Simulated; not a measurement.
Hf$_{2}$Si

```
Hf Si
1.0
     6.55070    0.00000    0.00000
     0.00000    6.55070    0.00000
     0.00000    0.00000    5.16565
Hf Si
8 4
Direct
  0.15649 0.34351 0.00000
  0.65649 0.84351 0.50000
  0.34351 0.84351 0.00000
  0.84351 0.34351 0.50000
  0.34351 0.15649 0.50000
  0.84351 0.65649 0.00000
  0.65649 0.15649 0.00000
  0.15649 0.65649 0.50000
  0.00000 0.00000 0.25000
  0.50000 0.50000 0.75000
  0.00000 0.00000 0.75000
  0.50000 0.50000 0.25000
```

Space group I4/mcm; a cell that goes back to a database of computed crystals (as listed there, or changed since), not necessarily the ambient phase.

Method: DFT r2SCAN, scalar-relativistic, plane waves, PAW.

Core electrons are frozen (PAW), and the valence fields are smoothed inside the atomic spheres.

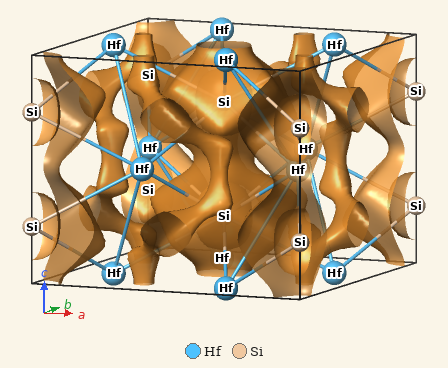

Figure 1. Isosurface of the ELF at 0.55 (orange), seen slightly off an axis. Only the valence region is drawn (cores and ρ < 0.01 e/Å³ removed). Sticks mark near contacts.

Where are the electrons localised?

Answer. The ELF exceeds this value in channels that run through the cell in one direction, counted in one cell of 12 atoms. Any copies at cell faces, edges or corners count once.


Hf–Si (2.79 Å): the ELF peaks at about 0.70 in the valence shell of Si, 0.9 Å from its nucleus, and is about 0.30 at the midpoint. Hf–Hf (2.90 Å): the ELF is about 0.15 at the midpoint: no localised pair shows between them.

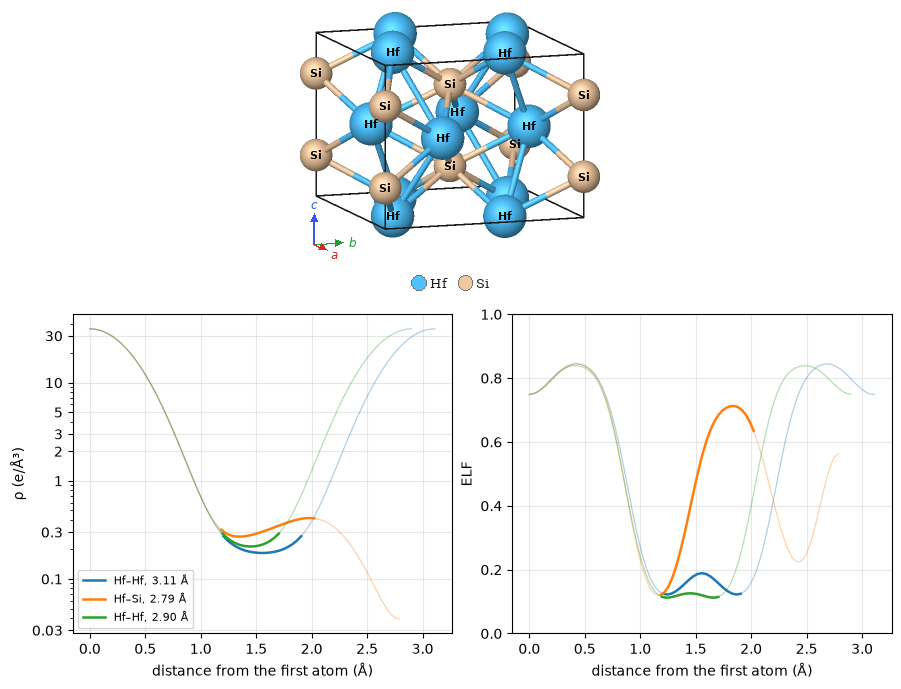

Figure 2. Valence electron density and electron localisation function along straight lines between neighbouring atoms. Thin, pale parts lie inside the atomic spheres. The structure is drawn too.

What can be read from the curves?

Answer. Hf–Hf (3.11 Å): the density is about 0.18 e/Å³ at the midpoint; the ELF is about 0.20 at the midpoint (no localised pair shows between them).
Hf–Si (2.79 Å): ρ is about 0.27 e/Å³ halfway; the ELF peaks at about 0.70 in the valence shell of Si, 0.9 Å from its nucleus, and is about 0.30 at the midpoint.
Hf–Hf (2.90 Å): ρ is about 0.21 e/Å³ halfway; the ELF is about 0.15 at the midpoint; no shared electron pair shows on this line.

Does the calculation give a band gap?

Answer. It is metallic or semimetallic at this level of theory: no gap opens.

Run time: the r2SCAN single point behind this (6 atoms in its input) took 2.2 min (wall time) on one thread of virtual AMD Turin (Zen 5), with a peak memory of 1.5 GiB. Launch command: `dft run input.yaml --threads 1 --pin off --max-ram 2560MiB --backend cpu --events-out ev --progress --plain --runs-dir out`. The host was shared, and the program was a development build.
